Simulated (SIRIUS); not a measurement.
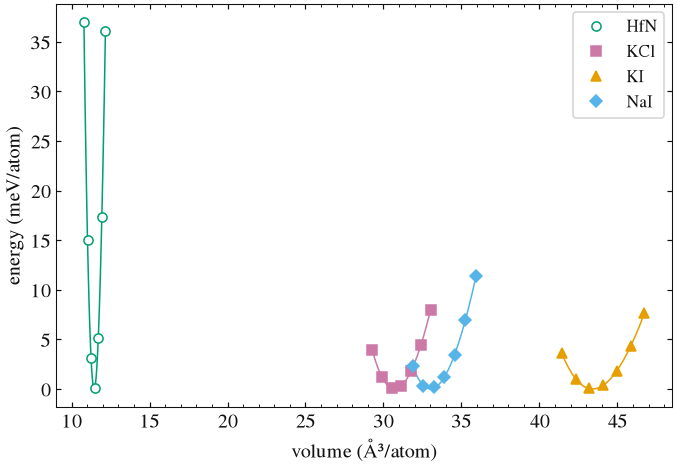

Plotted: energy against volume, with one curve for each compound, for HfN, KCl, KI and NaI (all in space group Fm-3m (No. 225)).

Calculation (SIRIUS 7.12.0): all-electron LAPW DFT, no spin polarisation; energies at scaled volumes of the given cell, shape and fractions fixed, counted from the fit's minimum, third-order Birch-Murnaghan fit. Level: WC.

occupations Fermi–Dirac; smearing width 0.05 eV; potentials all electron FP LAPW.

Settings that differ: HfN: k mesh 10×10×10; KCl: k mesh 7×7×7; KI: k mesh 7×7×7; NaI: k mesh 7×7×7.

Give the values behind the plot as a table.

HfN:
```csv
volume (Å³/atom),energy (meV/atom)
10.79,36.96
11.02,15.01
11.25,3.11
11.48,0.06
11.71,5.13
11.94,17.36
12.17,36.09
```

KCl:
```csv
volume (Å³/atom),energy (meV/atom)
29.28,3.92
29.90,1.19
30.53,0.12
31.15,0.26
31.77,1.80
32.40,4.47
33.02,7.93
```

KI:
```csv
volume (Å³/atom),energy (meV/atom)
41.45,3.58
42.33,1.01
43.21,0.06
44.09,0.36
44.97,1.84
45.85,4.33
46.74,7.63
```

NaI:
```csv
volume (Å³/atom),energy (meV/atom)
31.86,2.35
32.54,0.28
33.22,0.15
33.90,1.21
34.58,3.45
35.25,7.00
35.93,11.37
```

Cost: 4 timed runs behind this (WC equation of state; inputs of 2 atoms) needed 4 to 13 min of wall time each, on one thread of Arm Neoverse V1 or Arm Neoverse V2. The hosts were shared with other jobs.
